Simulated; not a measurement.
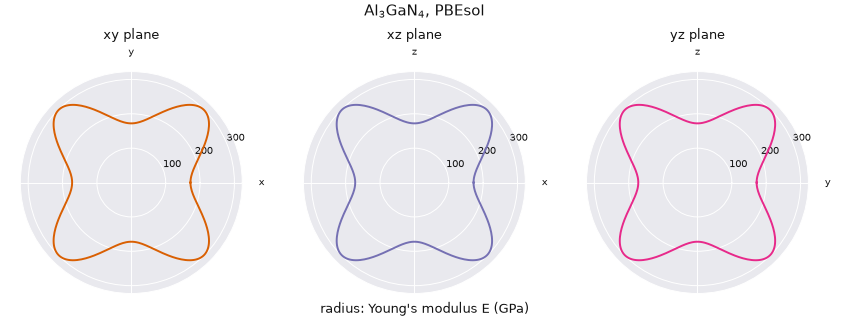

Plotted: Young's modulus as a function of direction in the xy, xz and yz planes for Al₃GaN₄, space group P-43m (No. 215).

Structure:
```yaml
crystal:
  lattice:
    - [4.40714, 0.00000, 0.00000]
    - [0.00000, 4.40714, 0.00000]
    - [0.00000, 0.00000, 4.40714]
  atoms:
    - { symbol: Al, position: [0.50000, 0.50000, 0.00000] }
    - { symbol: Al, position: [0.50000, 0.00000, 0.50000] }
    - { symbol: Al, position: [0.00000, 0.50000, 0.50000] }
    - { symbol: Ga, position: [0.00000, 0.00000, 0.00000] }
    - { symbol: N, position: [0.74471, 0.74471, 0.25529] }
    - { symbol: N, position: [0.74471, 0.25529, 0.74471] }
    - { symbol: N, position: [0.25529, 0.74471, 0.74471] }
    - { symbol: N, position: [0.25529, 0.25529, 0.25529] }
```

How it was computed, with an electronic-structure code: elastic stress-strain coefficients at zero temperature from small strains of the given cell, Voigt order xx yy zz yz xz xy, Cartesian axes of the cell vectors; plane waves with PAW datasets, Γ-centred k mesh. Level: PBEsol, no spin polarisation.

| setting | value |
| --- | --- |
| wave cutoff | 420 eV |
| k mesh | 6×6×6 |
| occupations | fixed |
| ions | relaxed |
| strain amplitude | 0.002 |

This calculation gives: bulk modulus 197.1 GPa, shear modulus 114.6 GPa, least Young's modulus over all directions 172.1 GPa and largest 396.1 GPa.

Now the level changes from PBEsol to LDA, and the cell is that level's own (10.43 against 10.70 Å³/atom). What happens?

The bulk modulus rises from 197.1 to 208.5 GPa (+5.8 %), the shear modulus rises from 114.6 to 120.5 GPa (+5.1 %), the least Young's modulus over all directions rises from 172.1 to 181.3 GPa (+5.3 %) and the largest rises from 396.1 to 417.0 GPa (+5.3 %).

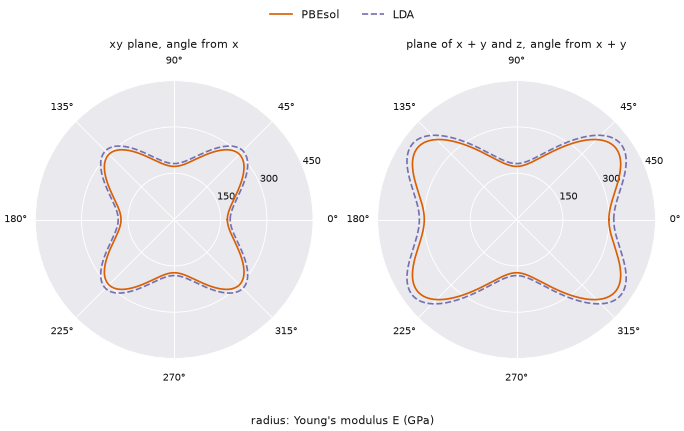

The two results together.

Wall-clock times with 8 atoms in the input: LDA elastic-constant run, 2 min; PBEsol elastic-constant run, 2.2 min. They ran on 2 threads of Intel Xeon at 2.7 GHz. Launch command: `dft run input.yaml --threads 2 --pin off --max-ram 7168MiB --backend cpu --events-out ev --progress --plain --runs-dir out`. The times give a sense of scale, and aren't a controlled comparison. The hosts were shared, so the times are rough. The program was a development build.
